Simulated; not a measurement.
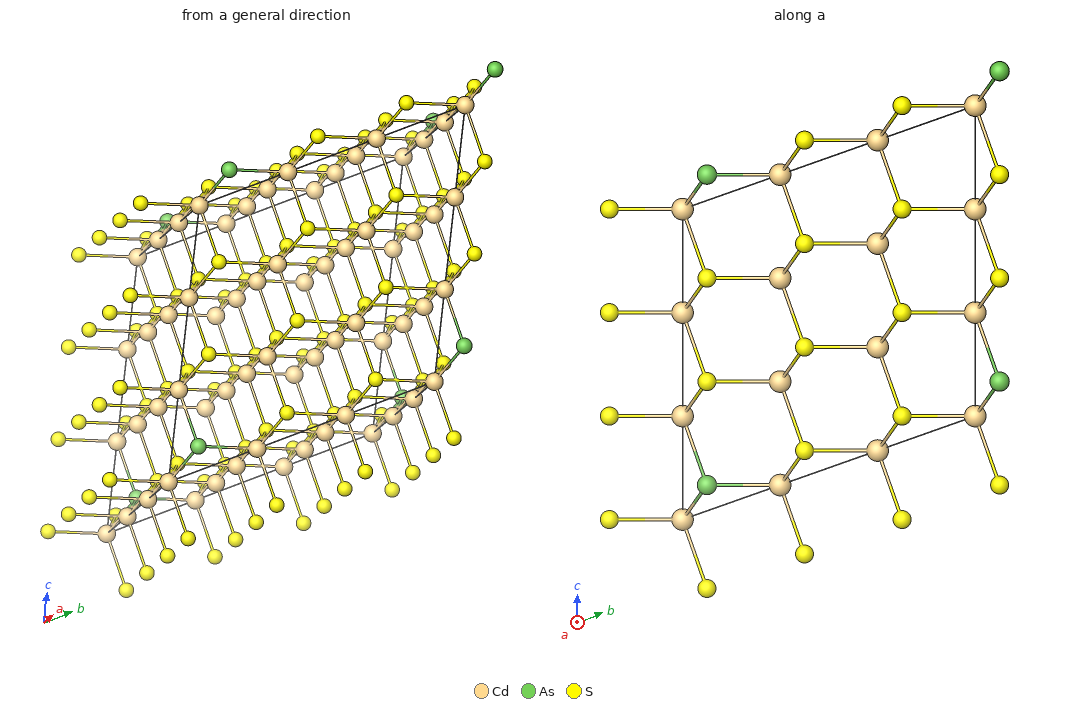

Crystal structure, ball-and-stick style, seen from a general direction and along the a axis. The simulation cell is outlined; an atom on or near a face, edge or corner is repeated at each equivalent position. A few atoms beyond the faces are included.

Treated as bonds: As–Cd up to 3.18 Å, Cd–S up to 3.18 Å (cut-off distances).

The composition is Cd$_{27}$AsS$_{26}$.

Question: Describe the environment of the S atoms.

Answer: Four Cd in a tetrahedral arrangement.

Question: What surrounds each As atom?

Answer: Each As has four Cd in a tetrahedral arrangement.

Question: How do the bonded atoms link up through the crystal?

Answer: The bonds build a three-dimensional framework.

The cell started as a structure as deposited in the Crystallography Open Database, repeated into a supercell with a point defect put in. Earlier steps of the study, as a rule a relaxation of our own, may have changed the cell and positions, so they can lie some per cent off the listed ones. A calculation with the program used it as input.

The run behind this (54 atoms in its input) took 72 s of wall time on 4 threads of Arm Neoverse V2, with a peak memory of 6.8 GiB. Command: `dft run input.yaml --threads 4 --pin off --max-ram 8192MiB --backend cpu --events-out ev --progress --plain --runs-dir out`. The host was shared with other jobs. The program was a development build.
